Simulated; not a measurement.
# Mending a single-point calculation on SiO2

System: SiO2 (I-42d, 6 atoms in the cell).
Method of run A: DFT, PBE, plane waves, PAW, no spin polarisation.

The structure derives from an entry of the Crystallography Open Database. Some settings of this run were made unusual or wrong on purpose. Text and figures count atoms from 1; the logs count them from 0 in places.

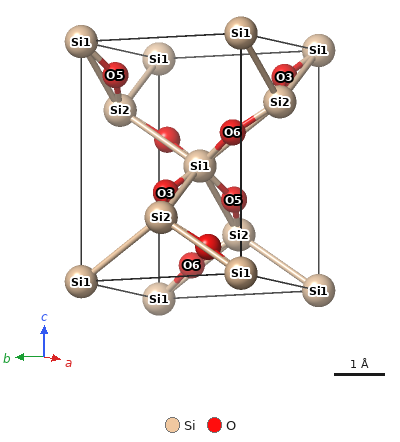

Fig. 1: The structure as given in the input (ball-and-stick view of the cell 2 times as large as that of the calculation, set on its symmetry axes, seen at an oblique angle; atoms are numbered from 1 in the order of the input). An atom can appear more than once, as a periodic image. Near neighbours in the periodic cell (some may lie outside the picture): Si has 4 O at 1.14 Å and 4 Si at 2.18 Å; O has 2 Si at 1.14 Å.

Input file, run A:
```yaml
crystal:
  lattice:
    - [-1.80334245, 1.80334245, 2.4534448]
    - [1.80334245, -1.80334245, 2.4534448]
    - [1.80334245, 1.80334245, -2.4534448]
  atoms:
    - { symbol: Si, position: [0.0, 0.0, 0.0] }
    - { symbol: Si, position: [0.75, 0.25, 0.5] }
    - { symbol: O, position: [0.9670112602, 0.625, 0.8420112602] }
    - { symbol: O, position: [0.375, 0.2170112602, 0.3420112602] }
    - { symbol: O, position: [0.7829887398, 0.125, 0.1579887398] }
    - { symbol: O, position: [0.875, 0.0329887398, 0.6579887398] }
basis:
  ecutwfc: 420
kpoints:
  mp_grid: { grid: [6, 6, 6] }
hamiltonian:
  xc: pbe
scf:
  occupations: { method: gaussian, width: 0.05 }
  max_iter: 60
output:
  forces: true
  eigenvalues: true
  stress: true
```

Launched with:
```bash
dft run input.yaml --threads 2 --pin off --max-ram 5120MiB --backend cpu --events-out ev --progress --plain --runs-dir out
```

Hardware: 2 threads of Arm Neoverse V2, 24 GiB of memory available, shared host.

Output, shortened to warnings, some set-up lines, iterations and results (run A):
```
Basis set: ecut = 420 eV, 621 PW (Γ), exchange–correlation on 48×48×48 points (8 copies of the dense FFT grid, shifted against one another)
Symmetry: 8 space group operations
k-points: 30 of 216 (time reversal used)
Initial density: superposition of atomic densities (neutral atoms: chi_scale 0, normalization atom), corrected by the library's trained network
[...]
SCF iter   1: F=—  HF=-3448.429218 eV  |F-HF|=—  |Δ(HF+E_count)|=         —  Δρ=8.03e-2  dr2=1.30e0  ethr=1.77e-3  ⟨swp⟩=8.0  Hψ=4320  notcnv=0  defer=3
SCF iter   2: F=—  HF=-3448.975816 eV  |F-HF|=—  |Δ(HF+E_count)|=   5.47e-1  Δρ=4.12e-2  dr2=2.63e-1  ethr=1.77e-3  ⟨swp⟩=3.0  Hψ=1500  notcnv=0  defer=54
SCF iter   3: F=—  HF=-3449.316561 eV  |F-HF|=—  |Δ(HF+E_count)|=   3.41e-1  Δρ=6.31e-3  dr2=8.29e-3  ethr=8.22e-4  ⟨swp⟩=2.3  Hψ=1170  notcnv=0  defer=54
SCF iter   4: F=—  HF=-3449.317626 eV  |F-HF|=—  |Δ(HF+E_count)|=   1.07e-3  Δρ=1.38e-3  dr2=2.00e-4  ethr=2.59e-5  ⟨swp⟩=2.0  Hψ=1207  notcnv=0  defer=24
SCF iter   5: F=—  HF=-3449.317933 eV  |F-HF|=—  |Δ(HF+E_count)|=   3.06e-4  Δρ=2.82e-4  dr2=6.72e-6  ethr=6.25e-7  ⟨swp⟩=2.1  Hψ=1005  notcnv=0  defer=24
SCF iter   6: F=—  HF=-3449.317869 eV  |F-HF|=—  |Δ(HF+E_count)|=   6.36e-5  Δρ=2.40e-5  dr2=7.35e-8  ethr=3.13e-10  ⟨swp⟩=9.8  Hψ=3880  notcnv=0
SCF iter   7: F=-3449.317869 eV  HF=-3449.317869 eV  |F-HF|=1.56e-10  |Δ(HF+E_count)|=   1.40e-7  Δρ=3.24e-6  dr2=2.72e-9  ethr=2.30e-10  ⟨swp⟩=3.0  Hψ=2549  notcnv=0
SCF 1 converged in 7 iterations: F = -3449.317869 eV  dr2 = 2.72e-9
SCF converged after 7 iterations
Free energy (F): -3449.317869 eV
Harris-Foulkes:  -3449.317869 eV  (|F-HF|=1.56e-10)
Internal energy: -3449.317869 eV  (E = F + TS)
E sigma→0 (E₀):  -3449.317869 eV
Fermi energy:    18.855085 eV
--- Per-component energies (eV) ---
  E_band       = 154.020977
  E_kinetic    = 997.675847
  E_local      = -1901.756601  (includes V_loc(G=0)·N_el)
  E_nonlocal   = 376.840359
  E_hartree    = 706.420405
  E_xc         = -449.498806
  E_vxc        = -524.126855  (∫ρ·V_xc dr)
  E_paw        = -1713.131067  (= ΣΔE_a)
  E_vpaw       = -207.463199  (= ΣTr[D̂ρ^β])
  E_aug_tail   = 0.012971  (compensation charges beyond the density's cutoff)
  E_ewald      = -1465.880977
  E_smearing   = -0.000000  (= −TS)
  E_closure    = -0.000000  (closes the sum)
  Σ components = -3449.317869   (vs F -3449.317869, Δ=0.00e0)
--- Forces (eV/Å), atoms counted from 1 ---
  atom   1  Si     0.00000000    -0.00000000    -0.00000000
  atom   2  Si     0.00000000    -0.00000000     0.00000000
  atom   3  O     -0.00000000    42.59115267     0.00000000
  atom   4  O     42.59115267     0.00000000    -0.00000000
  atom   5  O     -0.00000000   -42.59115267    -0.00000000
  atom   6  O    -42.59115267     0.00000000     0.00000000
  max |Σ_I F_I| component: 7.11e-15 eV/Å
--- Stress (GPa, compression-positive) ---
     1250.736560       0.000000      -0.000000
        0.000000    1250.736560      -0.000000
       -0.000000      -0.000000    1099.454959
  P = ⅓ Tr σ = 1200.3094 GPa (12003.094 kbar)
```

### What should be changed in this input?

This input holds a deliberate fault: a lattice far too small (`crystal.lattice`). The atoms are squeezed together and the pressure is enormous. The program still converged, but the numbers can't be taken as results for the intended system.

A run of the same system that converges differs from this input as follows (lines with − go, lines with + come):
```diff
-    - [-1.80334245, 1.80334245, 2.4534448]
-    - [1.80334245, -1.80334245, 2.4534448]
-    - [1.80334245, 1.80334245, -2.4534448]
+    - [-2.3877008061, 2.3877008061, 3.504921137]
+    - [2.3877008061, -2.3877008061, 3.504921137]
+    - [2.3877008061, 2.3877008061, -3.504921137]
-  max_iter: 60
```

Output, shortened to warnings, some set-up lines, iterations and results (run B):
```
Basis set: ecut = 420 eV, 1515 PW (Γ), exchange–correlation on 72×72×72 points (8 copies of the dense FFT grid, shifted against one another)
Symmetry: 8 space group operations
k-points: 30 of 216 (time reversal used)
Initial density: superposition of atomic densities (neutral atoms: chi_scale 0, normalization atom), corrected by the library's trained network
[...]
SCF iter   1: F=—  HF=-3547.037298 eV  |F-HF|=—  |Δ(HF+E_count)|=         —  Δρ=1.33e-3  dr2=4.45e-4  ethr=1.77e-3  ⟨swp⟩=7.0  Hψ=3998  notcnv=0  defer=4
SCF iter   2: F=—  HF=-3547.040029 eV  |F-HF|=—  |Δ(HF+E_count)|=   2.73e-3  Δρ=7.13e-4  dr2=1.03e-4  ethr=1.39e-6  ⟨swp⟩=2.8  Hψ=1518  notcnv=0  defer=12
SCF iter   3: F=—  HF=-3547.040545 eV  |F-HF|=—  |Δ(HF+E_count)|=   5.15e-4  Δρ=2.51e-4  dr2=1.67e-5  ethr=3.21e-7  ⟨swp⟩=2.0  Hψ=1017  notcnv=0
SCF iter   4: F=—  HF=-3547.040653 eV  |F-HF|=—  |Δ(HF+E_count)|=   1.08e-4  Δρ=5.51e-5  dr2=1.32e-6  ethr=5.21e-8  ⟨swp⟩=2.0  Hψ=1091  notcnv=0
SCF iter   5: F=—  HF=-3547.040653 eV  |F-HF|=—  |Δ(HF+E_count)|=   4.76e-7  Δρ=2.41e-5  dr2=1.83e-7  ethr=4.12e-9  ⟨swp⟩=2.2  Hψ=1101  notcnv=0
SCF iter   6: F=-3547.040653 eV  HF=-3547.040653 eV  |F-HF|=1.51e-9  |Δ(HF+E_count)|=   3.30e-8  Δρ=1.67e-6  dr2=9.44e-10  ethr=3.13e-10  ⟨swp⟩=7.6  Hψ=2899  notcnv=0
SCF 1 converged in 6 iterations: F = -3547.040653 eV  dr2 = 9.44e-10
SCF converged after 6 iterations
Free energy (F): -3547.040653 eV
Harris-Foulkes:  -3547.040653 eV  (|F-HF|=1.51e-9)
Internal energy: -3547.040653 eV  (E = F + TS)
E sigma→0 (E₀):  -3547.040653 eV
Fermi energy:    4.972065 eV
--- Per-component energies (eV) ---
  E_band       = -167.881381
  E_kinetic    = 823.938221
  E_local      = -2321.886007  (includes V_loc(G=0)·N_el)
  E_nonlocal   = 246.868458
  E_hartree    = 860.260414
  E_xc         = -413.382112
  E_vxc        = -480.335603  (∫ρ·V_xc dr)
  E_paw        = -1666.021572  (= ΣΔE_a)
  E_vpaw       = -156.997263  (= ΣTr[D̂ρ^β])
  E_aug_tail   = 0.010484  (compensation charges beyond the density's cutoff)
  E_ewald      = -1076.828540
  E_smearing   = -0.000000  (= −TS)
  E_closure    = 0.000000  (closes the sum)
  Σ components = -3547.040653   (vs F -3547.040653, Δ=0.00e0)
--- Forces (eV/Å), atoms counted from 1 ---
  atom   1  Si     0.00000000    -0.00000000     0.00000000
  atom   2  Si     0.00000000     0.00000000     0.00000000
  atom   3  O     -0.00000000     1.91672444    -0.00000000
  atom   4  O      1.91672444    -0.00000000     0.00000000
  atom   5  O     -0.00000000    -1.91672444     0.00000000
  atom   6  O     -1.91672444    -0.00000000     0.00000000
  max |Σ_I F_I| component: 2.24e-16 eV/Å
--- Stress (GPa, compression-positive) ---
       32.187455       0.000000      -0.000000
       -0.000000      32.187455       0.000000
        0.000000       0.000000      31.674439
  P = ⅓ Tr σ = 32.0164 GPa (320.164 kbar)
```

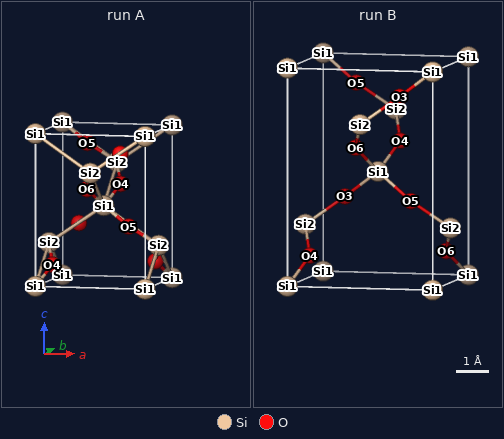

Fig. 2: The two input geometries at one scale (ball-and-stick view of the cell 2 times as large as that of the calculation, set on its symmetry axes, seen slightly off an axis). The atoms keep their places relative to the cell (all moves are under 0.005 Å). The volume changes by +150.4 %, with a = b 3.607 → 4.775 Å (+32.4 %), c 4.907 → 7.010 Å (+42.9 %). Among the contacts that change: Si1–Si2 2.181 → 2.962 Å, Si1–O3 1.140 → 1.545 Å.

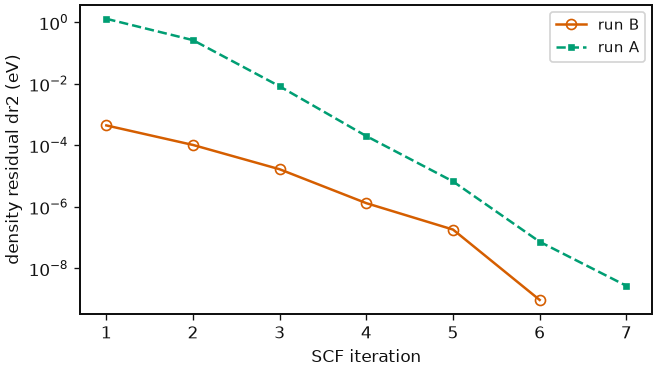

Fig. 3: Convergence of the two runs: density residual dr2 against the SCF iteration. Run B takes 6 iterations in all, and run A takes 7.

The two runs side by side:

| quantity | run A | run B |
| --- | --- | --- |
| outcome | converged | converged |
| free energy per atom (eV) | −574.8863 | −591.1734 |
| gap on the mesh (eV) | 9.23 | 6.45 |
| pressure (GPa) | 1200.31 | 32.02 |
| volume per atom (Å³) | 5.32 | 13.32 |
| largest force (eV/Å) | 42.591 | 1.917 |
| SCF iterations | 7 | 6 |
| irreducible k-points | 30 | 30 |
| plane waves at Γ | 621 | 1515 |
| wall time (shared host) | 1.4 s | 2.4 s |

With the same functional and potentials, run B lies 16287.1 meV per atom lower. The gap on the mesh goes from 9.23 to 6.45 eV. The pressure goes from 1200.31 to 32.02 GPa. The largest force goes from 42.591 to 1.917 eV/Å. The volume per atom goes from 5.32 to 13.32 Å³. The SCF takes 6 iterations against 7. The plane waves at Γ go from 621 to 1515.

Notes on run B: The cell is under a pressure of 32 GPa at this level, so it is not at its equilibrium volume.
